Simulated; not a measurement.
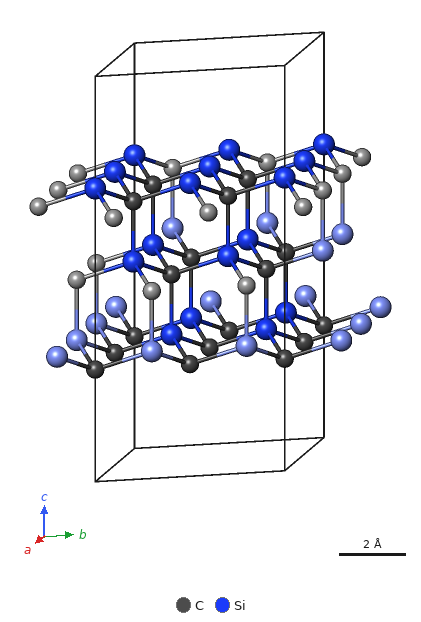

*The starting structure (ball-and-stick view of the cell of the calculation, with the vacuum cut short, seen slightly off an axis; neighbours outside the cell are drawn fainter). An atom can appear more than once, as a periodic image.*

## SiC: geometry relaxation (part 1 of 3)

System: SiC (slab, 24 atoms in the cell).
Method: DFT PBE+D3(BJ), scalar-relativistic, plane waves, PAW, no spin polarisation.

The structure derives from an entry of the Crystallography Open Database. The input holds or restrains some coordinates. It belongs to a series of runs on one base structure; here: clean slab, lower half held.

What the program printed
```
Engine: dft, x86_64-unknown-linux-gnu
Pseudopotentials: kind: paw
Pseudopotential: C, paw, valence charge 4, recommended cutoff 420 eV (normal), C.paw
Pseudopotential: Si, paw, valence charge 4, recommended cutoff 420 eV (normal), Si.paw
Functional definition: PBE
  parameter kappa = 0.804
  parameter beta = 0.06672455060314922
  exchange = pbe_x(kappa = kappa, mu = beta*pi^2/3)
  correlation = pbe_c(beta = beta)
Crystal: 24 atoms, lattice volume = 741.878 Å³
Basis set: ecut = 420 eV, 14481 PW (Γ), exchange–correlation on 90×90×320 points (8 copies of the dense FFT grid, shifted against one another)
Bands: 72, of which v1, the nominal top of the filled ones, is band 48 counted from 1 (47 counted from 0)
Symmetry: 24 space group operations
Space group: P3m1 (ITA 156), of the structure as read, at distance tolerance 9.1e-5 Å
k-points: 7 of 36 (time reversal used)
Non-local potential: C, projectors of the file, l = 0: 2, l = 1: 2, l = 2: 1
Non-local potential: Si, projectors of the file, l = 0: 2, l = 1: 2, l = 2: 2
PAW form: soft (Blöchl's): semilocal exchange-correlation on the pseudo side does not see the compensation charge
PAW one-centre angular grid: C, 110 points (default); XC on 64 Gauss nodes
PAW one-centre angular grid: Si, 110 points (default); XC on 64 Gauss nodes
Initial density: superposition of atomic densities (neutral atoms: chi_scale 0, normalization atom), corrected by the library's trained network
Initial wavefunctions: pseudopotential atomic-orbital guess
Functional: x = pbe(κ = 0.804, μ = 0.2195149727645171), c = pbe(β = 0.06672455060314922)
SCF iter   1: F=—  HF=-10635.686152 eV  |F-HF|=—  |Δ(HF+E_count)|=         —  Δρ=1.80e-2  dr2=3.76e1  ethr=1.77e-3  p=0.569 e·Å  D=1.39e-1 V/Å  ΔV_dip=-3.14 eV  dr2_dipole=1.83e1  V_vac-E_F(+/−)=4.22/7.36 eV  ⟨swp⟩=11.4  Hψ=3341  notcnv=0  defer=54
efield: sawtooth ramp at fractional position 0.9800 (placed from the atoms, in the widest stretch of the axis that holds none; the zero of the levels goes with the place), width 0.0400; the density the first Hamiltonian is built on has a dipole p = 0.569 e·Å; the dipole correction subtracts the counter field D = 1.39e-1 V/Å, which shifts the + side's vacuum level by -3.14 eV against the − side's; the planar-averaged density in the ramp window peaks in size at 2.1e-5 e/Å³
preconditioner: auto → LDOS  [insulator: Δε(μ)=0.070 eV  Ē_g=10.544 eV  σ=0.050 eV  W_gap=0.60  n_scr=78 (ndim 8)  ℏωp=13.4 eV  f_vac=0.575  D(μ)=5.01/eV (n_scr^D=6)  ε∞_Penn≈2.6  β→1.0]
SCF iter   2: F=—  HF=-10645.354091 eV  |F-HF|=—  |Δ(HF+E_count)|=    9.67e0  Δρ=3.71e-2  dr2=1.56e2  ethr=1.77e-3  p=-0.289 e·Å  D=-7.05e-2 V/Å  ΔV_dip=1.60 eV  dr2_dipole=7.09e1  V_vac-E_F(+/−)=6.63/5.03 eV  ⟨swp⟩=4.4  Hψ=954  notcnv=1  defer=108  recentre
preconditioner: auto → Resta (q_TF=auto, 1.940 Å⁻¹)  ε∞=2.4  [insulator: Δε(μ)=1.583 eV  Ē_g=11.237 eV  σ=0.050 eV  W_gap=1.00  n_scr=78 (ndim 8)  ℏωp=13.4 eV  f_vac=0.579  D(μ)=0.00/eV (n_scr^D=0)  ε∞_Penn≈2.4  vacuum switching on, ρ_ref=9.2e-3 e/Å³  β→0.5]
SCF iter   3: F=—  HF=-10637.096362 eV  |F-HF|=—  |Δ(HF+E_count)|=    8.26e0  Δρ=2.74e-2  dr2=8.66e1  ethr=1.77e-3  p=0.208 e·Å  D=5.07e-2 V/Å  ΔV_dip=-1.15 eV  dr2_dipole=3.94e1  V_vac-E_F(+/−)=5.22/6.37 eV  ⟨swp⟩=3.6  Hψ=890  notcnv=0  defer=133
SCF iter   4: F=—  HF=-10635.798111 eV  |F-HF|=—  |Δ(HF+E_count)|=    1.30e0  Δρ=1.98e-2  dr2=4.63e1  ethr=1.77e-3  p=0.318 e·Å  D=7.75e-2 V/Å  ΔV_dip=-1.76 eV  dr2_dipole=2.09e1  V_vac-E_F(+/−)=4.94/6.70 eV  ⟨swp⟩=1.1  Hψ=432  notcnv=0  defer=129
SCF iter   5: F=—  HF=-10635.522214 eV  |F-HF|=—  |Δ(HF+E_count)|=   2.76e-1  Δρ=1.53e-2  dr2=2.90e1  ethr=1.77e-3  p=0.482 e·Å  D=1.18e-1 V/Å  ΔV_dip=-2.66 eV  dr2_dipole=1.37e1  V_vac-E_F(+/−)=4.28/6.95 eV  ⟨swp⟩=1.9  Hψ=560  notcnv=0  defer=107
SCF iter   6: F=—  HF=-10635.427833 eV  |F-HF|=—  |Δ(HF+E_count)|=   9.44e-2  Δρ=1.30e-2  dr2=2.05e1  ethr=1.77e-3  p=0.441 e·Å  D=1.08e-1 V/Å  ΔV_dip=-2.43 eV  dr2_dipole=9.59e0  V_vac-E_F(+/−)=4.32/6.76 eV  ⟨swp⟩=1.7  Hψ=458  notcnv=0  defer=94
SCF iter   7: F=—  HF=-10635.262167 eV  |F-HF|=—  |Δ(HF+E_count)|=   1.66e-1  Δρ=5.23e-3  dr2=3.25e0  ethr=1.77e-3  p=0.339 e·Å  D=8.28e-2 V/Å  ΔV_dip=-1.87 eV  dr2_dipole=1.51e0  V_vac-E_F(+/−)=4.60/6.47 eV  ⟨swp⟩=1.1  Hψ=384  notcnv=0  defer=94
SCF iter   8: F=—  HF=-10635.234680 eV  |F-HF|=—  |Δ(HF+E_count)|=   2.75e-2  Δρ=2.36e-4  dr2=2.01e-3  ethr=1.77e-3  p=0.358 e·Å  D=8.74e-2 V/Å  ΔV_dip=-1.98 eV  dr2_dipole=5.33e-4  V_vac-E_F(+/−)=4.48/6.46 eV  ⟨swp⟩=2.0  Hψ=600  notcnv=0  defer=103
SCF iter   9: F=—  HF=-10635.233727 eV  |F-HF|=—  |Δ(HF+E_count)|=   9.53e-4  Δρ=5.46e-4  dr2=3.28e-2  ethr=2.09e-6  p=0.357 e·Å  D=8.71e-2 V/Å  ΔV_dip=-1.97 eV  dr2_dipole=1.56e-2  V_vac-E_F(+/−)=4.48/6.45 eV  ⟨swp⟩=2.3  Hψ=801  notcnv=0  defer=112
SCF iter  10: F=—  HF=-10635.233468 eV  |F-HF|=—  |Δ(HF+E_count)|=   2.59e-4  Δρ=1.18e-4  dr2=1.03e-3  ethr=2.09e-6  p=0.360 e·Å  D=8.78e-2 V/Å  ΔV_dip=-1.99 eV  dr2_dipole=5.03e-4  V_vac-E_F(+/−)=4.46/6.45 eV  ⟨swp⟩=1.0  Hψ=392  notcnv=0  defer=112
SCF iter  11: F=—  HF=-10635.233474 eV  |F-HF|=—  |Δ(HF+E_count)|=   5.32e-6  Δρ=1.05e-4  dr2=1.26e-3  ethr=1.08e-6  p=0.361 e·Å  D=8.80e-2 V/Å  ΔV_dip=-1.99 eV  dr2_dipole=6.06e-4  V_vac-E_F(+/−)=4.46/6.45 eV  ⟨swp⟩=1.0  Hψ=392  notcnv=0  defer=112
SCF iter  12: F=-10635.233448 eV  HF=-10635.233472 eV  |F-HF|=2.46e-5  |Δ(HF+E_count)|=   1.39e-6  Δρ=1.77e-5  dr2=1.88e-5  ethr=2.34e-8  p=0.362 e·Å  D=8.83e-2 V/Å  ΔV_dip=-2.00 eV  dr2_dipole=7.40e-6  V_vac-E_F(+/−)=4.45/6.45 eV  ⟨swp⟩=49.6  Hψ=7576  notcnv=0
SCF 1 converged in 12 iterations: F = -10635.233448 eV  dr2 = 1.88e-5
  greatest PAW one-centre occupation: 0.666 electrons in one spin orbital (limit 2), on the C atom at site 3 (counted from 0), in its partial waves of l = 0
relax step   1: F+E_penalty+E_count = -10635.23344756 eV  Δ(F+E_penalty+E_count) = +0.000e0 eV  max|allowed force component| = 1.167e0 eV/Å  Δτ_max = 0.0000 Å  (12 SCF iters, dr2 threshold 2.25e-5 eV, accepted)
Initial density: handed on by an earlier stage of this run
Initial wavefunctions: those handed on with the density
SCF iter   1: F=—  HF=-10635.392961 eV  |F-HF|=—  |Δ(HF+E_count)|=         —  Δρ=6.41e-3  dr2=4.76e0  ethr=3.10e-3  p=0.362 e·Å  D=8.83e-2 V/Å  ΔV_dip=-2.00 eV  dr2_dipole=2.18e0  V_vac-E_F(+/−)=4.43/6.43 eV  ⟨swp⟩=2.0  Hψ=685  notcnv=0  defer=112
efield: sawtooth ramp at fractional position 0.9800 (handed on by an earlier solve), width 0.0400; the density the first Hamiltonian is built on has a dipole p = 0.362 e·Å; the dipole correction subtracts the counter field D = 8.83e-2 V/Å, which shifts the + side's vacuum level by -2.00 eV against the − side's; the planar-averaged density in the ramp window peaks in size at 9.9e-8 e/Å³
preconditioner: auto → LDOS  [insulator: Δε(μ)=0.087 eV  Ē_g=10.568 eV  σ=0.050 eV  W_gap=0.77  n_scr=78 (ndim 8)  ℏωp=13.4 eV  f_vac=0.579  D(μ)=3.85/eV (n_scr^D=6)  ε∞_Penn≈2.6  β→1.0]
SCF iter   2: F=—  HF=-10637.442777 eV  |F-HF|=—  |Δ(HF+E_count)|=    2.05e0  Δρ=2.89e-2  dr2=1.12e2  ethr=3.10e-3  p=0.620 e·Å  D=1.51e-1 V/Å  ΔV_dip=-3.43 eV  dr2_dipole=5.29e1  V_vac-E_F(+/−)=3.33/6.76 eV  ⟨swp⟩=1.6  Hψ=587  notcnv=0  defer=119  recentre
SCF iter   3: F=—  HF=-10635.359970 eV  |F-HF|=—  |Δ(HF+E_count)|=    2.08e0  Δρ=9.55e-4  dr2=3.71e-2  ethr=3.10e-3  p=0.383 e·Å  D=9.35e-2 V/Å  ΔV_dip=-2.12 eV  dr2_dipole=1.56e-2  V_vac-E_F(+/−)=4.36/6.48 eV  ⟨swp⟩=2.4  Hψ=480  notcnv=0  defer=119
SCF iter   4: F=—  HF=-10635.356193 eV  |F-HF|=—  |Δ(HF+E_count)|=   3.78e-3  Δρ=3.80e-4  dr2=2.62e-3  ethr=3.87e-5  p=0.387 e·Å  D=9.45e-2 V/Å  ΔV_dip=-2.14 eV  dr2_dipole=9.49e-4  V_vac-E_F(+/−)=4.35/6.49 eV  ⟨swp⟩=2.0  Hψ=923  notcnv=0  defer=112
SCF iter   5: F=—  HF=-10635.356222 eV  |F-HF|=—  |Δ(HF+E_count)|=   2.85e-5  Δρ=1.66e-4  dr2=1.39e-3  ethr=2.73e-6  p=0.389 e·Å  D=9.48e-2 V/Å  ΔV_dip=-2.15 eV  dr2_dipole=5.99e-4  V_vac-E_F(+/−)=4.35/6.49 eV  ⟨swp⟩=2.6  Hψ=667  notcnv=0  defer=112
SCF iter   6: F=—  HF=-10635.356243 eV  |F-HF|=—  |Δ(HF+E_count)|=   2.12e-5  Δρ=6.51e-5  dr2=4.12e-4  ethr=1.45e-6  p=0.390 e·Å  D=9.50e-2 V/Å  ΔV_dip=-2.15 eV  dr2_dipole=1.77e-4  V_vac-E_F(+/−)=4.34/6.49 eV  ⟨swp⟩=1.0  Hψ=392  notcnv=0  defer=112
SCF iter   7: F=-10635.356229 eV  HF=-10635.356243 eV  |F-HF|=1.45e-5  |Δ(HF+E_count)|=   3.32e-7  Δρ=1.58e-5  dr2=1.18e-5  ethr=8.87e-8  p=0.390 e·Å  D=9.50e-2 V/Å  ΔV_dip=-2.15 eV  dr2_dipole=5.05e-6  V_vac-E_F(+/−)=4.34/6.49 eV  ⟨swp⟩=31.6  Hψ=6592  notcnv=0
SCF 2 converged in 7 iterations: F = -10635.356229 eV  dr2 = 1.18e-5
relax step   2: F+E_penalty+E_count = -10635.35622900 eV  Δ(F+E_penalty+E_count) = -1.228e-1 eV  max|allowed force component| = 8.435e-1 eV/Å  Δτ_max = 0.0331 Å  (7 SCF iters, dr2 threshold 8.51e-5 eV, accepted)
SCF iter   1: F=—  HF=-10635.625298 eV  |F-HF|=—  |Δ(HF+E_count)|=         —  Δρ=1.03e-2  dr2=8.82e0  ethr=3.10e-3  p=0.390 e·Å  D=9.50e-2 V/Å  ΔV_dip=-2.15 eV  dr2_dipole=3.80e0  V_vac-E_F(+/−)=4.31/6.46 eV  ⟨swp⟩=3.6  Hψ=953  notcnv=0  defer=108
efield: sawtooth ramp at fractional position 0.9800 (handed on by an earlier solve), width 0.0400; the density the first Hamiltonian is built on has a dipole p = 0.390 e·Å; the dipole correction subtracts the counter field D = 9.50e-2 V/Å, which shifts the + side's vacuum level by -2.15 eV against the − side's; the planar-averaged density in the ramp window peaks in size at 2.0e-7 e/Å³
preconditioner: auto → LDOS  [insulator: Δε(μ)=0.077 eV  Ē_g=10.553 eV  σ=0.050 eV  W_gap=0.72  n_scr=78 (ndim 8)  ℏωp=13.4 eV  f_vac=0.578  D(μ)=3.99/eV (n_scr^D=6)  ε∞_Penn≈2.6  β→1.0]
SCF iter   2: F=—  HF=-10639.791661 eV  |F-HF|=—  |Δ(HF+E_count)|=    4.17e0  Δρ=3.42e-2  dr2=1.60e2  ethr=3.10e-3  p=0.793 e·Å  D=1.93e-1 V/Å  ΔV_dip=-4.38 eV  dr2_dipole=7.53e1  V_vac-E_F(+/−)=2.60/6.98 eV  ⟨swp⟩=2.6  Hψ=817  notcnv=0  defer=126  recentre
SCF iter   3: F=—  HF=-10635.496130 eV  |F-HF|=—  |Δ(HF+E_count)|=    4.30e0  Δρ=4.70e-3  dr2=1.29e0  ethr=3.10e-3  p=0.415 e·Å  D=1.01e-1 V/Å  ΔV_dip=-2.29 eV  dr2_dipole=5.20e-1  V_vac-E_F(+/−)=4.22/6.51 eV  ⟨swp⟩=2.9  Hψ=789  notcnv=0  defer=108
SCF iter   4: F=—  HF=-10635.477182 eV  |F-HF|=—  |Δ(HF+E_count)|=   1.89e-2  Δρ=4.68e-3  dr2=2.25e0  ethr=1.34e-3  p=0.435 e·Å  D=1.06e-1 V/Å  ΔV_dip=-2.40 eV  dr2_dipole=1.01e0  V_vac-E_F(+/−)=4.13/6.53 eV  ⟨swp⟩=1.0  Hψ=581  notcnv=0  defer=113
SCF iter   5: F=—  HF=-10635.454056 eV  |F-HF|=—  |Δ(HF+E_count)|=   2.31e-2  Δρ=4.14e-4  dr2=9.99e-3  ethr=1.34e-3  p=0.446 e·Å  D=1.09e-1 V/Å  ΔV_dip=-2.46 eV  dr2_dipole=4.33e-3  V_vac-E_F(+/−)=4.11/6.57 eV  ⟨swp⟩=1.0  Hψ=380  notcnv=0  defer=113
SCF iter   6: F=—  HF=-10635.449006 eV  |F-HF|=—  |Δ(HF+E_count)|=   5.05e-3  Δρ=1.80e-4  dr2=3.03e-3  ethr=1.04e-5  p=0.445 e·Å  D=1.08e-1 V/Å  ΔV_dip=-2.46 eV  dr2_dipole=1.37e-3  V_vac-E_F(+/−)=4.12/6.57 eV  ⟨swp⟩=2.1  Hψ=745  notcnv=0  defer=124
SCF iter   7: F=—  HF=-10635.449033 eV  |F-HF|=—  |Δ(HF+E_count)|=   2.72e-5  Δρ=9.53e-5  dr2=8.66e-4  ethr=3.16e-6  p=0.443 e·Å  D=1.08e-1 V/Å  ΔV_dip=-2.45 eV  dr2_dipole=3.99e-4  V_vac-E_F(+/−)=4.12/6.57 eV  ⟨swp⟩=1.0  Hψ=430  notcnv=0  defer=124
SCF iter   8: F=—  HF=-10635.449035 eV  |F-HF|=—  |Δ(HF+E_count)|=   1.18e-6  Δρ=4.85e-5  dr2=2.14e-4  ethr=9.02e-7  p=0.443 e·Å  D=1.08e-1 V/Å  ΔV_dip=-2.45 eV  dr2_dipole=9.70e-5  V_vac-E_F(+/−)=4.12/6.57 eV  ⟨swp⟩=1.0  Hψ=380  notcnv=0  defer=124
SCF iter   9: F=—  HF=-10635.449038 eV  |F-HF|=—  |Δ(HF+E_count)|=   3.39e-6  Δρ=3.71e-5  dr2=1.26e-4  ethr=2.23e-7  p=0.443 e·Å  D=1.08e-1 V/Å  ΔV_dip=-2.45 eV  dr2_dipole=5.84e-5  V_vac-E_F(+/−)=4.12/6.57 eV  ⟨swp⟩=1.0  Hψ=380  notcnv=0  defer=124
SCF iter  10: F=-10635.449014 eV  HF=-10635.449039 eV  |F-HF|=2.44e-5  |Δ(HF+E_count)|=   8.24e-7  Δρ=1.48e-5  dr2=1.72e-5  ethr=4.63e-8  p=0.443 e·Å  D=1.08e-1 V/Å  ΔV_dip=-2.45 eV  dr2_dipole=7.96e-6  V_vac-E_F(+/−)=4.12/6.57 eV  ⟨swp⟩=30.9  Hψ=6405  notcnv=0
SCF 3 converged in 10 iterations: F = -10635.449014 eV  dr2 = 1.72e-5
relax step   3: F+E_penalty+E_count = -10635.44901437 eV  Δ(F+E_penalty+E_count) = -9.279e-2 eV  max|allowed force component| = 1.915e-1 eV/Å  Δτ_max = 0.0695 Å  (10 SCF iters, dr2 threshold 4.45e-5 eV, accepted)
iter 1 solved again at ethr=7.94e-4 eV; its pass at ethr=3.10e-3 eV (dr2=7.62e-1 eV) is discarded
```

A run of the PBE+D3(BJ) relaxation behind this (24 atoms in its input) took 62 s (wall time) on 4 threads of Intel Xeon Platinum 8488C (Sapphire Rapids), with a peak memory of 1.6 GiB. Command: `dft run input.yaml --threads 4 --pin off --max-ram 10240MiB --backend cpu --events-out ev --progress --plain --runs-dir out`. The host was shared, and the program was a development build.
